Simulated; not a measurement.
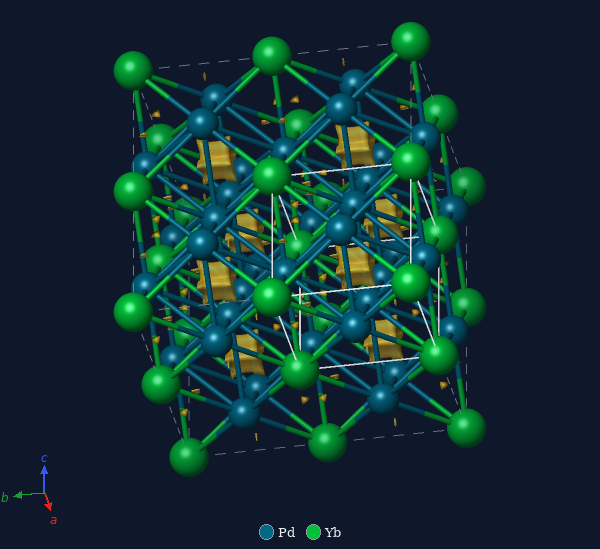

The yellow surface encloses the points that the centre of a probe sphere of radius 0.25 Å can occupy in YbPd₃ (Pm-3m), computed on a grid of about 0.11 Å (2×2×2 cells shown, view from a free direction; pale faces close the region where the box cuts it).

The atoms' radii are metallic radii: Pd 1.37 Å, Yb 1.76 Å.

Source of the atomic positions: the input geometry of an electronic-structure calculation (not necessarily at equilibrium).

```cif
data_structure
_symmetry_space_group_name_H-M 'Pm-3m'
_symmetry_Int_Tables_number 221
_cell_length_a 4.0540
_cell_length_b 4.0540
_cell_length_c 4.0540
_cell_angle_alpha 90.000
_cell_angle_beta 90.000
_cell_angle_gamma 90.000
_cell_volume 66.63
loop_
_atom_site_label
_atom_site_type_symbol
_atom_site_symmetry_multiplicity
_atom_site_Wyckoff_symbol
_atom_site_fract_x
_atom_site_fract_y
_atom_site_fract_z
_atom_site_occupancy
Pd1 Pd 3 c 0.00000 0.50000 0.50000 1
Yb1 Yb 1 a 0.00000 0.00000 0.00000 1
```

Describe the connectivity of the accessible space.

They are isolated pockets that do not connect across cells.

What share of the cell can the probe's centre reach?

About 1.6 % of the volume (1 Å³ of 66.6 Å³).

Give the largest included and the largest free sphere.

The largest sphere that fits anywhere has a diameter of 1.31 Å; the largest that can travel through the crystal, about 0.3 Å.

How does the connectivity change as the probe shrinks?

Below a radius of about 0.17 Å the space forms a three-dimensional network. These are grid estimates, good to about 0.05 Å.

Time and hardware: the run behind this (4 atoms in its input) took 10 s of wall time on 2 threads (processor not recorded). The program was a development build.
